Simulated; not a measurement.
## AlPt (space group Pm-3m, No. 221): the states at the Fermi level

Input

```yaml
crystal:
  lattice:
    - [3.091546, 0.0, 0.0]
    - [0.0, 3.091546, 0.0]
    - [0.0, 0.0, 3.091546]
  atoms:
    - { symbol: Al, position: [0.0, 0.0, 0.0] }
    - { symbol: Pt, position: [0.5, 0.5, 0.5] }
basis:
  ecutwfc: 420
kpoints:
  mp_grid: { grid: [12, 12, 12] }
hamiltonian:
  xc: pbe
scf:
  occupations: { method: gaussian, width: 0.05 }
output:
  forces: true
  eigenvalues: true
  eigenstates:
    nscf_kmesh: { grid: [34, 34, 34] }
    top_band: c6
    de_dk: true
    localisation: true
  stress: true
checkpoint:
  write: ck
  compress: false
  write_wavefunctions: false
  write_every: 100000
```

Run with:

```sh
dft run input.yaml --threads 1 --pin off --max-ram 3072MiB --backend cpu --events-out ev --progress --plain --runs-dir out
```

The calculation used DFT PBE, scalar-relativistic, plane waves, PAW; levels and slopes on a dense k mesh at the converged density. No spin polarisation. k mesh for the levels: 34×34×34. The geometry was not relaxed. The cell comes from a database of computed structures, not from a measurement.

Part 1: The sheets

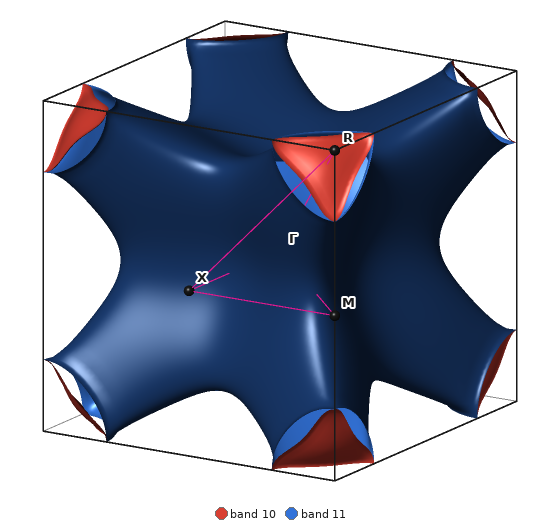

The figure shows the computed Fermi surface of this crystal. Each colour is one band. The brighter face of a sheet looks towards empty states.

**What does each sheet look like, and where are the electron and hole pockets?**

Two bands cross the Fermi level; this is a three-dimensional metal.

Band 10: one hole pocket centred at R (1.5 % of the zone).
Band 11: an open network that joins neighbouring zones in all directions (the band is filled at M and X and empty at Γ and R).
A pocket cut by a face of the zone is counted once with the part on the opposite face.

**What does the calculation give for N(E_F) and the Drude plasma frequency?**

The density of states at the Fermi level is 0.66 states/eV per primitive cell. The intraband plasma frequency is 7.7 eV in all directions.

Part 2: Weight on the atoms

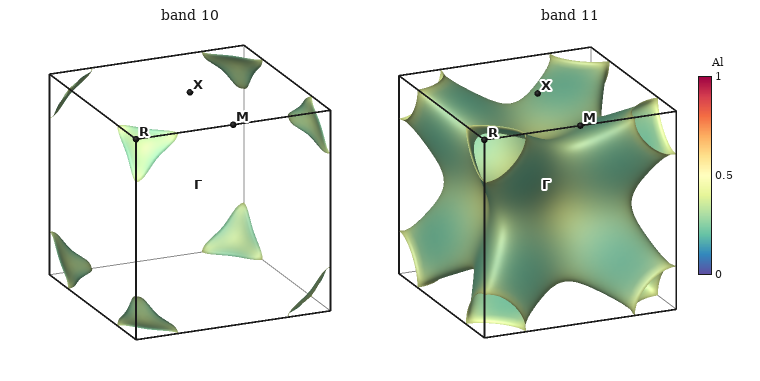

Fermi surface of this crystal, coloured by the weight of the states on Al (Voronoi cells).

**How much Al character do the sheets have, and what else?**

Band 10: Pt (69 %) and Al (31 %). Band 11: Pt (70 %) and Al (30 %).

Part 3: Cuts and bands

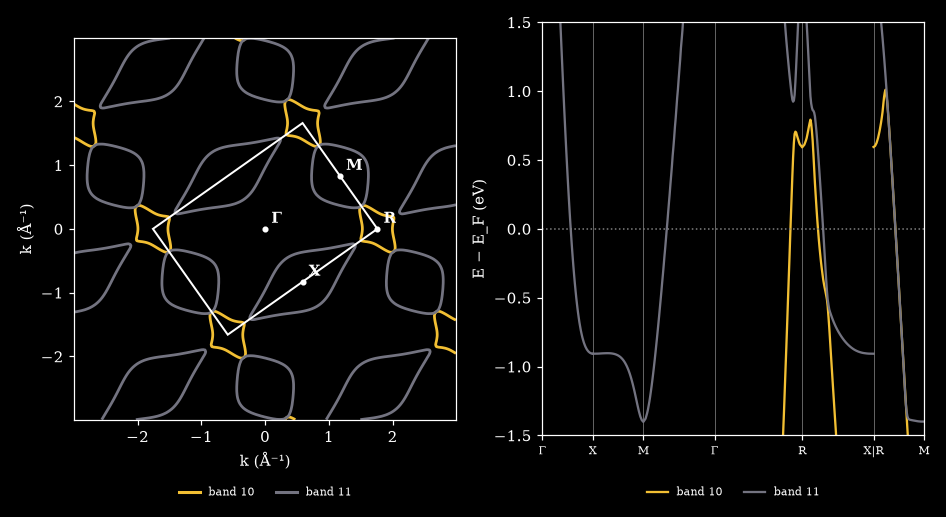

This crystal: cut through the Fermi surface in the plane through Γ, R and M, and the bands that cross the Fermi level.

**For each band, read its level at the labelled points (eV from the Fermi level).**

```
   band      Γ      R      M      X
band 10  below  +0.59  below  below
band 11  above  above  −1.40  −0.91
```

Negative values are filled states; "above" and "below" lie outside the plotted window.

Part 4: Speeds

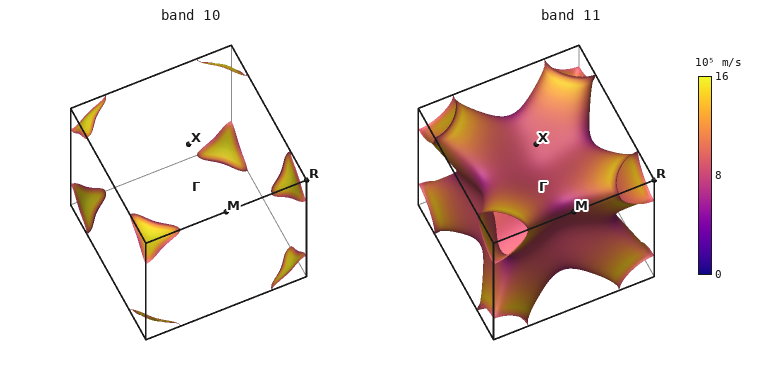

Fermi surface of this crystal, coloured by the Fermi speed.

**How fast are the electrons on each sheet?**

Band 10: 7.5 to 16 × 10⁵ m/s over most of the sheet, 12 × 10⁵ m/s on average over states. Band 11: 7.7 to 14 × 10⁵ m/s over most of the sheet, 9.8 × 10⁵ m/s on average over states.

**Which of these bands adds most to the density of states at the Fermi level?**

Band 11, with 0.62 of 0.66 states/eV per cell.

Part 5: Quantum oscillations

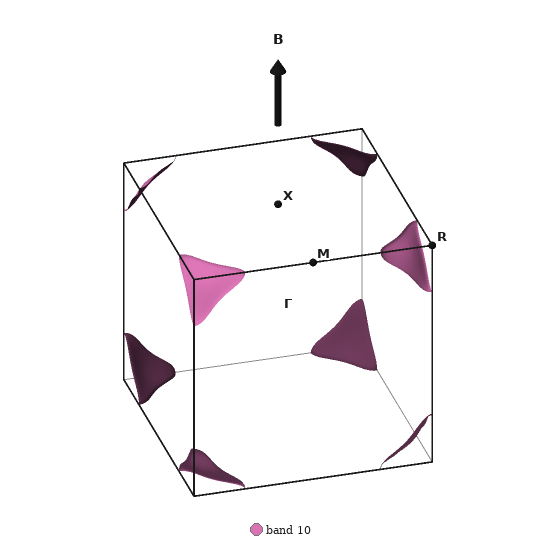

A band of this crystal with a closed pocket at the Fermi level (other bands may have more); the arrow B points along ⟨100⟩. One band is drawn. The brighter face of a sheet looks towards empty states. Conventional cell: a = 3.09 Å, b = 3.09 Å, c = 3.09 Å, α = 90.00°, β = 90.00°, γ = 90.00°.

**Estimate the largest cross-section normal to ⟨100⟩, and the quantum-oscillation frequency for a field along ⟨100⟩, of the pocket of band 10 at R.**

The hole pocket of band 10 at R: about 0.40 Å⁻², so F = ħA/2πe ≈ 4.2 kT; it holds 0.030 holes per cell.

Spin-orbit coupling is left out; with Pt it can split, shift or remove sheets. Necks and pockets thinner than about two mesh steps aren't resolved, so separate pockets may in truth be joined.

The run (self-consistency and the dense mesh) took 23 s on 1 thread of Arm Neoverse V2, on a shared host, peak memory 0.57 GiB.
